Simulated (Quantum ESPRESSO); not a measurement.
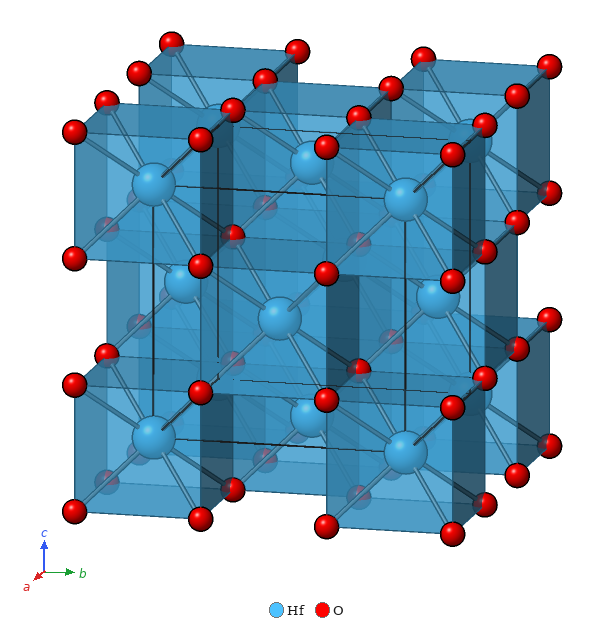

HfO2, fluorite (CaF₂ type), space group Fm-3m (No. 225), a = 5.115 Å, b = 5.115 Å, c = 5.115 Å, α = 90.00°, β = 90.00°, γ = 90.00°. A polyhedral picture of a crystal structure, seen slightly off an axis. Thin lines show the conventional unit cell, with boundary atoms drawn in all their periodic places. A few atoms beyond the faces are included. The cell is a structure as deposited in the Crystallography Open Database. Other forms of this composition are known.

One fixed geometry was run with a growing Hubbard U on Hf d. Alike in all runs: Quantum ESPRESSO 7.5; functional PBE; potentials SSSP 1.3 efficiency PBE; cutoff 816 eV; k mesh 9 × 9 × 9 on the run's cell of 3 atoms; occupations fermi-dirac, width 0.05 eV; no spin polarisation; no spin-orbit coupling.

| U (eV) | gap (eV) | pressure (GPa) |
| --- | --- | --- |
| 0 | 3.85 | -4.4 |
| 1 | ? | ? |
| 2 | 4.18 | -1.7 |
| 3 | 4.35 | -0.3 |
| 4 | 4.54 | 1.2 |
| 5 | 4.74 | 2.8 |
| 6 | 4.95 | 4.5 |
| 8 | 5.19 | 7.9 |

Fill in the row that is left out.

At U = 1 eV the run gave a gap of 4.01 eV and a pressure of -3.1 GPa. A straight line between the neighbouring rows gives 4.01 eV, which is close.

Total energies at different U can't be compared. Gaps are the least found among the computed k-points; where the band edges lie elsewhere, the true gap is smaller, at times by an eV.

Caveat: spin-orbit coupling is left out, which shifts the gaps of compounds of heavy elements.

Wall-clock times with 3 atoms in the input: PBE single point, 28 s; PBE+U single point (7 runs), 34 to 36 s each. They ran on one thread of Arm Neoverse V1. Each time covers all that its run computed. The hosts were shared with other jobs.
